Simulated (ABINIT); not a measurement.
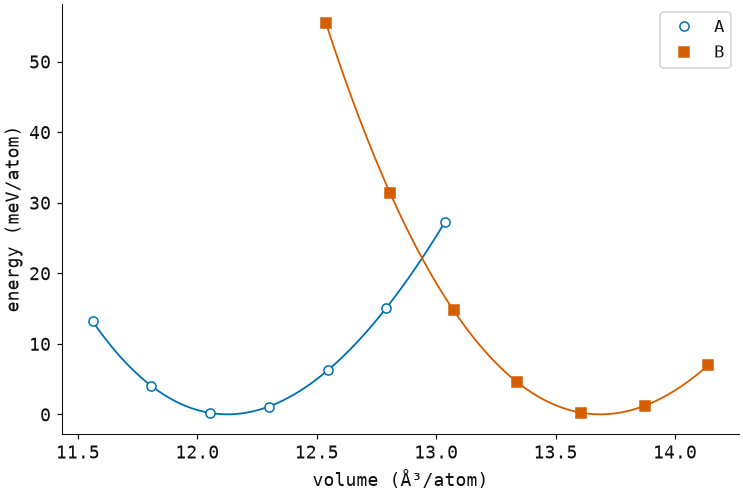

The figure compares two calculations of the energy against volume, each curve from its own zero. The first is for ZnNi, space group Pm-3m (No. 221).

The cell holds 2 atoms.

Method: plane-wave DFT, collinear spins; energies at scaled volumes of the given cell, shape and fractions fixed, counted from the fit's minimum, third-order Birch-Murnaghan fit (ABINIT 10.8.3). Level: PBE, collinear spin.

- k mesh: 9×9×9
- occupations: Fermi–Dirac
- smearing width: 0.05 eV
- potentials: JTH PAW PBE v2.0
- wave cutoff: 1116 eV
- program settings: ecut fine grid 1714.32 eV

In the second, Zn is replaced by Ti on all its sites, which gives TiNi in the same structure.

Which of A and B is the second calculation, and what did the change do?

B. The equilibrium volume rises from 12.13 to 13.69 Å³/atom (+13 %) and the bulk modulus rises from 147 to 158 GPa (+7.5 %).

For both, limits of the calculation: pressures at fixed basis lie under the slope of the energies.

V0 and the bulk modulus come from third-order Birch–Murnaghan fits.

Time and hardware: of two timed runs behind this (PBE equation of state; inputs of 2 atoms), the shorter took 19 min of wall time and the longer 43 min, on one thread of Intel Xeon Platinum 8259CL (Skylake/Cascade Lake) or Intel Xeon Platinum 8488C (Sapphire Rapids). Launch command: `abinit run.abi > log 2>&1`. The hosts were shared, so the times are rough.
